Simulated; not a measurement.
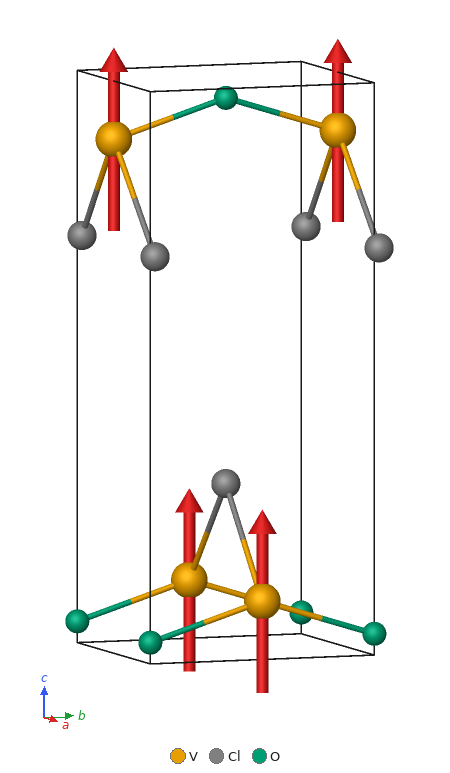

Ball-and-stick representation of a periodic structure, projected slightly off an axis. The simulation cell is outlined; an atom on or near a face, edge or corner is repeated at each equivalent position. Arrows are the site magnetic moments above 0.25 μB (those induced on non-metal atoms are left out); longer means larger, and red and blue are up and down (without spin-orbit coupling the axis itself is arbitrary).

This is the state reached for VClO. Results below were computed with an electronic-structure code, DFT PBE+U, scalar-relativistic, plane waves, PAW; the settings were E_cut = 420 eV, the zone sampled with 6×6×2 points, Gaussian smearing of 0.05 eV, U_eff = 3.25 eV on V d, collinear spins.

What is the magnetic arrangement?

Ferromagnetic (within this cell). Site moments: 2 V +1.6 μB. The net spin moment of the whole cell is 4.0 μB, including what lies between the atoms and on sites without an arrow.

The cell started as a structure as deposited in the Crystallography Open Database. The cell was then strained or its atoms displaced on purpose. The program was used for an electronic-structure calculation on it.

Time and hardware: the PBE+U single point behind this (6 atoms in its input) needed 25 s of wall time on 4 threads of Arm Neoverse N1, with a peak memory of 0.57 GiB. Command: `dft run input.yaml --threads 4 --pin off --max-ram 7168MiB --backend cpu --events-out ev --progress --plain --runs-dir out`. The host was shared with other jobs. The program was a development build.
